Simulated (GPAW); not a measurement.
# Sb (P6_3/mmc) in GPAW: convergence with plane-wave cutoff (eV)

Aim: find how far plane-wave cutoff (eV) must go before the results for Sb settle, at PBE. This setting moves, with any that are tied to it; all else stays.

Program: GPAW 26.7.0. These are calculated values, not measurements. Logs are shortened: lines on timing, memory, paths and dates and some standing lists are left out, and cuts for length are marked. The log counts tension as positive stress, the text compression.

## (1) The crystal as given

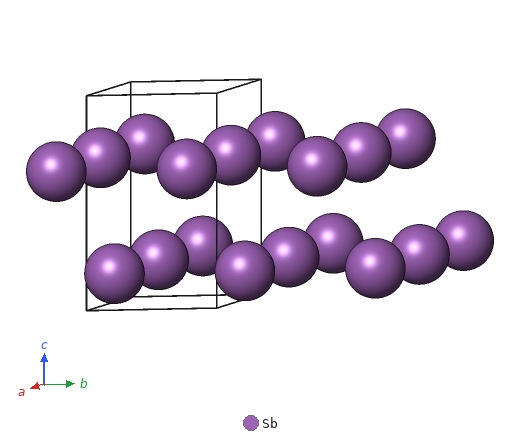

The structure, seen slightly off an axis (antimony purple).

This isn't the form of Sb at room conditions, which is rhombohedral.

## (2) With plane-wave cutoff (eV) 200

run.py

```python
from ase import Atoms
from ase.dft.bandgap import bandgap
from ase.io import write
from ase.units import GPa
from gpaw import GPAW, PW

atoms = Atoms(['Sb', 'Sb'],
              cell=[[3.3545324186, 0.0, 0.0],
                    [-1.6772662093, 2.9051102923, 0.0],
                    [0.0, 0.0, 5.47016065]],
              scaled_positions=[[0.6666666667, 0.3333333333, 0.75],
                                [0.3333333333, 0.6666666667, 0.25]],
              pbc=True)

calc = GPAW(mode=PW(200),
            xc='PBE',
            kpts={'size': (7, 7, 4), 'gamma': True},
            occupations={'name': 'fermi-dirac', 'width': 0.05},
            nbands=25,
            convergence={'density': 1e-05, 'energy': 1e-05},
            maxiter=100,
            txt='gpaw.txt')
atoms.calc = calc
energy = atoms.get_potential_energy()
forces = atoms.get_forces()
stress = atoms.get_stress()
calc.write('gs.gpw')
write('result.traj', atoms)
print(f'Energy: {energy:.6f} eV')
print('Forces (eV/A):')
print(forces.round(4))
print('Stress (GPa):', (stress / GPa).round(3))
print('Fermi level:', round(calc.get_fermi_level(), 4), 'eV')
print(f'Gap: {bandgap(calc)[0]:.4f} eV, direct: {bandgap(calc, direct=True)[0]:.4f} eV')
```

Potentials or basis: GPAW PAW data sets (gpaw-data 1.2.1), pw.

Run with:

```console
$ OMP_NUM_THREADS=1 python run.py
```

Run time: 4 s. Hardware: 1 thread of Intel Xeon 6975P-C (Granite Rapids), shared host; peak memory 0.12 GiB.

Results:

```
Free energy            : -6.1730 eV
Pressure               : -3.7 GPa
Band gap on the k mesh : none (metal or under the smearing width)
```

## (3) With plane-wave cutoff (eV) 250

run.py, as its differences from that of step 2:

```diff
@@ -14,3 +14,3 @@
 
-calc = GPAW(mode=PW(200),
+calc = GPAW(mode=PW(250),
             xc='PBE',
```

Potentials or basis: GPAW PAW data sets (gpaw-data 1.2.1), pw.

Run with:

```console
$ OMP_NUM_THREADS=1 python run.py
```

Wall time 4.4 s (1 thread of Intel Xeon 6975P-C (Granite Rapids), shared host); peak memory 0.12 GiB.

What came out:

- Free energy: -6.3997 eV
- Pressure: -2.5 GPa
- Band gap on the k mesh: none (metal or under the smearing width)

## (4) With plane-wave cutoff (eV) 300

run.py, as its differences from that of step 3:

```diff
@@ -14,3 +14,3 @@
 
-calc = GPAW(mode=PW(250),
+calc = GPAW(mode=PW(300),
             xc='PBE',
```

Run with:

```console
$ OMP_NUM_THREADS=1 python run.py
```

Wall time 4.9 s (1 thread of Intel Xeon 6975P-C (Granite Rapids), shared host); peak memory 0.13 GiB.

Results:

```
Free energy            : -7.0092 eV
Pressure               : -6.7 GPa
Band gap on the k mesh : none (metal or under the smearing width)
```

## (5) With plane-wave cutoff (eV) 350

run.py, as its differences from that of step 4:

```diff
@@ -14,3 +14,3 @@
 
-calc = GPAW(mode=PW(300),
+calc = GPAW(mode=PW(350),
             xc='PBE',
```

Run with:

```console
$ OMP_NUM_THREADS=1 python run.py
```

It took 5.7 s on 1 thread of Intel Xeon 6975P-C (Granite Rapids), shared host; peak memory 0.14 GiB.

What came out:

| Item | Value |
| --- | --- |
| Free energy | -7.6290 eV |
| Pressure | -5.5 GPa |
| Band gap on the k mesh | none (metal or under the smearing width) |

## (6) With plane-wave cutoff (eV) 400

run.py, as its differences from that of step 5:

```diff
@@ -14,3 +14,3 @@
 
-calc = GPAW(mode=PW(350),
+calc = GPAW(mode=PW(400),
             xc='PBE',
```

Potentials or basis: GPAW PAW data sets (gpaw-data 1.2.1), pw.

Run with:

```console
$ OMP_NUM_THREADS=1 python run.py
```

Wall time 6.7 s (1 thread of Intel Xeon 6975P-C (Granite Rapids), shared host); peak memory 0.14 GiB.

Results:

| Quantity | Value |
| --- | --- |
| Free energy | -7.9996 eV |
| Pressure | -2.6 GPa |
| Band gap on the k mesh | none (metal or under the smearing width) |

## (7) With plane-wave cutoff (eV) 500

run.py, as its differences from that of step 6:

```diff
@@ -14,3 +14,3 @@
 
-calc = GPAW(mode=PW(400),
+calc = GPAW(mode=PW(500),
             xc='PBE',
```

Run with:

```console
$ OMP_NUM_THREADS=1 python run.py
```

Wall time 11 s (1 thread of Intel Xeon 6975P-C (Granite Rapids), shared host); peak memory 0.15 GiB.

It converged, with:

```
Free energy            : -8.2310 eV
Pressure               : 0.9 GPa
Band gap on the k mesh : none (metal or under the smearing width)
```

## (8) With plane-wave cutoff (eV) 600

run.py, as its differences from that of step 7:

```diff
@@ -14,3 +14,3 @@
 
-calc = GPAW(mode=PW(500),
+calc = GPAW(mode=PW(600),
             xc='PBE',
```

Run with:

```console
$ OMP_NUM_THREADS=1 python run.py
```

It took 9.5 s on 1 thread of Intel Xeon 6975P-C (Granite Rapids), shared host; peak memory 0.16 GiB.

It converged, with:

| Property | Result |
| --- | --- |
| Free energy | -8.2522 eV |
| Pressure | 1.5 GPa |
| Band gap on the k mesh | none (metal or under the smearing width) |

## (9) With plane-wave cutoff (eV) 800

run.py, as its differences from that of step 8:

```diff
@@ -14,3 +14,3 @@
 
-calc = GPAW(mode=PW(600),
+calc = GPAW(mode=PW(800),
             xc='PBE',
```

Potentials or basis: GPAW PAW data sets (gpaw-data 1.2.1), pw.

Run with:

```console
$ OMP_NUM_THREADS=1 python run.py
```

Wall time 20 s (1 thread of Intel Xeon 6975P-C (Granite Rapids), shared host); peak memory 0.19 GiB.

The run converged. Its results:

| Quantity | Value |
| --- | --- |
| Free energy | -8.2532 eV |
| Pressure | 1.5 GPa |
| Band gap on the k mesh | none (metal or under the smearing width) |

## (10) With plane-wave cutoff (eV) 1000

run.py, as its differences from that of step 9:

```diff
@@ -14,3 +14,3 @@
 
-calc = GPAW(mode=PW(800),
+calc = GPAW(mode=PW(1000),
             xc='PBE',
```

Potentials or basis: GPAW PAW data sets (gpaw-data 1.2.1), pw.

Run with:

```console
$ OMP_NUM_THREADS=1 python run.py
```

gpaw.txt:

```text
__  _  _
 | _ |_)|_||  |
 |__||  | ||/\| - 26.7.0

Input parameters:
  mode=PW(ecut=1000.0),
  convergence={'density': 1e-05, 'energy': 1e-05},
  kpts=MonkhorstPack(size=(7, 7, 4), gamma=True),
  maxiter=100,
  nbands=25,
  occupations=Occupations(name='fermi-dirac', width=0.05),
  xc=XC(name='PBE')

Diagonalizing LCAO Hamiltonian
Converting LCAO to pw mode

           Sb

        Sb

Atoms  # Å, Bohr magnetons
|   | symbol |         x |        y |        z |    initial magnetic moments |
|---|--------|-----------|----------|----------|-----------------------------|
| 0 |     Sb |  1.677266 | 0.968370 | 4.102620 | ( 0.0000,  0.0000,  0.0000) |
| 1 |     Sb | -0.000000 | 1.936740 | 1.367540 | ( 0.0000,  0.0000,  0.0000) |

Unit cell  # Å
| periodic |         x |        y |        z |  lengths |     angles |
|----------|-----------|----------|----------|----------|------------|
|      yes |  3.354532 | 0.000000 | 0.000000 | 3.354532 |  90.000000 |
|      yes | -1.677266 | 2.905110 | 0.000000 | 3.354532 |  90.000000 |
|      yes |  0.000000 | 0.000000 | 5.470161 | 5.470161 | 120.000000 |

Number of symmetries: 12
Symmetry operations  # r_c * U_cc + t_c -> r_c
|    | kind |            matrix            |
|----|------|------------------------------|
|  0 |  σ   |  1, 1, 0,  0,-1, 0,  0, 0, 1 |
|  1 |  S6  |  1, 1, 0, -1, 0, 0,  0, 0,-1 |
|  2 |  E   |  1, 0, 0,  0, 1, 0,  0, 0, 1 |
|  3 |  C2  |  1, 0, 0, -1,-1, 0,  0, 0,-1 |
|  4 |  C2  |  0, 1, 0,  1, 0, 0,  0, 0,-1 |
|  5 |  C3  |  0, 1, 0, -1,-1, 0,  0, 0, 1 |
|  6 |  S6  |  0,-1, 0,  1, 1, 0,  0, 0,-1 |
|  7 |  σ   |  0,-1, 0, -1, 0, 0,  0, 0, 1 |
|  8 |  σ   | -1, 0, 0,  1, 1, 0,  0, 0, 1 |
|  9 |  i   | -1, 0, 0,  0,-1, 0,  0, 0,-1 |
| 10 |  C3  | -1,-1, 0,  1, 0, 0,  0, 0, 1 |
| 11 |  C2  | -1,-1, 0,  0, 1, 0,  0, 0,-1 |

BZ-sampling:
  Number of BZ points: 196
  Number of IBZ points: 28

  Monkhorst-Pack size: [7, 7, 4]
  Monkhorst-Pack shift: [0.0, 0.0, 0.125]

K-points  # in reciprocal-cell coordinates
|     |                                coordinates |     weight |
|-----|--------------------------------------------|------------|
[... 73 lines left out ...]
  Old densities: 10
  SVD Regularization: 0.005
  Good broyden scale: 1.0
  Trust region scale: 1.0
  Backstep threshold: 4.0
  History deletion threshold: 6.0
  Fourier metric: weight=20.0, sigma=0.015

occupation numbers:
  Fermi-Dirac:
    width: 0.0500  # eV

poisson solver:
  ecut: 8000.0  # eV

xc functional:
  name: PBE with 2 nearest neighbor stencil

convergence criteria:
- Maximum integral of absolute [dens]ity change: 1e-05 electrons / valence electron
- Maximum [total energy] change in last 3 cyles: 1e-05 eV / valence electron
- Maximum integral of absolute [eigenst]ate change: 4e-08 eV^2 / valence electron
maximum number of iterations: 100

SCF iterations
|iter     | |      energy | eigst |  dens |
|---------|-|-------------|-------|-------|
|iter:   1| |   -8.249750 | +0.52 |       |
|iter:   2| |   -8.256156 | -1.99 | -1.86 |
|iter:   3| |   -8.246475 | -2.54 | -1.88 |
|iter:   4| |   -8.247077 | -3.90 | -2.50 |
|iter:   5| |   -8.247259 | -4.84 | -2.92 |
|iter:   6| |   -8.247266c| -5.67 | -3.54 |
|iter:   7| |   -8.247268c| -6.51 | -3.91 |
|iter:   8| |   -8.247268c| -8.16c| -4.92 |
|iter:   9| |   -8.247268c| -8.12c| -5.30c|

Converged in 9 steps
Energy contributions relative to reference atoms: (reference = -352563.116496)

Energy contributions:
  Kinetic:           0.629717
  Coulomb:          -1.307835
  Zero:              0.349048
  External:          0.000000
  Xc:               -7.911830
  Entropy:          -0.012739
  Spinorbit:         0.000000
  ----------------------------
  Free energy:      -8.253638
  Extrapolated:     -8.247268

dipole moment: (-0.000000, -0.000001, -0.000001)  # |e|*Ang

Fermi level: 8.133
Eigenvalues  # (at kpt = [0.000, 0.000, 0.000])
| band index |      eig [eV] | occ [0-2] |
|------------|---------------|-----------|
|          0 |       -21.076 |     2.000 |
|        ... |               |           |
|          5 |       -21.049 |     2.000 |
|          6 |       -21.049 |     2.000 |
|          7 |       -21.049 |     2.000 |
|          8 |       -20.997 |     2.000 |
|          9 |       -20.997 |     2.000 |
|         10 |        -4.718 |     2.000 |
[... 8 lines left out ...]
|         19 |        17.406 |     0.000 |
|         20 |        18.675 |     0.000 |
|        ... |               |           |
|         24 |        20.460 |     0.000 |

No gap
No difference between direct/indirect transitions

Forces  # eV/Ang
|        x |       y |        z |
|----------|---------|----------|
| -0.00000 | 0.00000 | -0.00001 |  # Sb   0
|  0.00000 | 0.00000 |  0.00001 |  # Sb   1

Stress tensor  # eV/Ang^3
|         x |         y |         z |
|-----------|-----------|-----------|
| -0.011786 |  0.000000 |  0.000000 |
|  0.000000 | -0.011786 |  0.000000 |
|  0.000000 |  0.000000 | -0.004530 |

# Writing to gs.gpw (mode='')
```

Wall time 23 s (1 thread of Intel Xeon 6975P-C (Granite Rapids), shared host); peak memory 0.22 GiB.

Results:

| Property | Result |
| --- | --- |
| Free energy | -8.2536 eV |
| Pressure | 1.5 GPa |
| Band gap on the k mesh | none (metal or under the smearing width) |

## (11) Result

| plane-wave cutoff (eV) | energy less the tightest run, at zero smearing (meV/atom) | pressure (GPa) | SCF cycles | CPU time (s) | peak memory (GiB) |
| --- | --- | --- | --- | --- | --- |
| 200 | 1040.29 | -3.66 | 8 | 4 | 0.12 |
| 250 | 926.93 | -2.47 | 9 | 4.4 | 0.12 |
| 300 | 622.21 | -6.69 | 8 | 4.9 | 0.13 |
| 350 | 312.31 | -5.47 | 8 | 5.7 | 0.14 |
| 400 | 127.03 | -2.56 | 9 | 6.7 | 0.14 |
| 500 | 11.30 | 0.86 | 9 | 11 | 0.15 |
| 600 | 0.72 | 1.47 | 9 | 9.5 | 0.16 |
| 800 | 0.21 | 1.50 | 9 | 20 | 0.19 |
| 1000 | 0.00 | 1.50 | 9 | 23 | 0.22 |

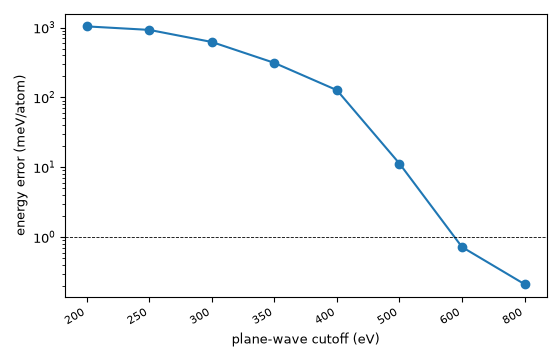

Size of the energy error against the tightest run, which is left out; errors under 0.01 meV/atom are drawn at 0.01, and the dashed line marks 1 meV/atom.

Against the tightest run, the energy stays within 1 meV/atom from 600 on; the pressure stays within 0.1 GPa from 600 on. The tightest run that finished is the yardstick and may itself not be fully converged.
